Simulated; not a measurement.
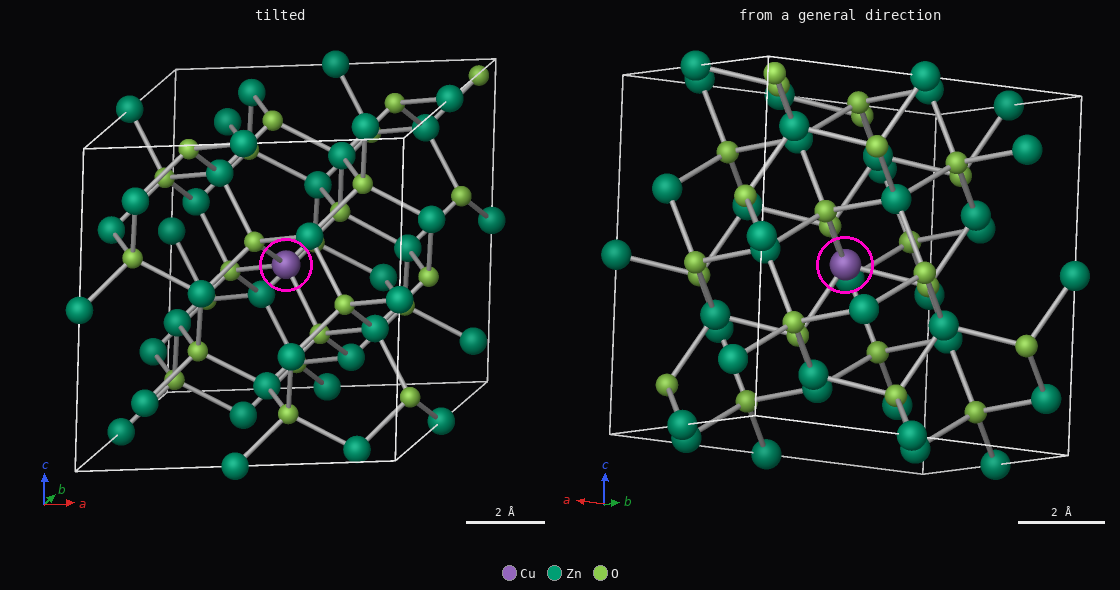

Ball-and-stick model, viewed slightly off an axis and from a general direction. The frame is the supercell; atoms at its boundary are shown with their periodic copies. The host is ZnO, in a cell of 48 sites, and the cell is neutral. A ring marks the defect's site.

**Where does the cell differ from the host, and how?**

Copper on a zinc site (a substitutional impurity). It is bonded to four O in a tetrahedral arrangement at about 2.0 Å.

Method used: DFT PBE, scalar-relativistic, plane waves, PAW. It ran with a cutoff energy of 420 eV, 2×2×2 k-mesh, Gaussian smearing of 0.01 eV, collinear spins.

**Does a spin moment come with the defect?**

Yes, a net moment of 1.0 μB per cell in this solution.

The atoms were relaxed in the host's cell with DFT PBE, scalar-relativistic, plane waves, PAW.

Run time: a run of the PBE relaxation behind this (48 atoms in its input) needed 4.1 min of wall time on 4 threads of Arm Neoverse V2, with a peak memory of 3.1 GiB. The machine was shared, and the program was a development build.
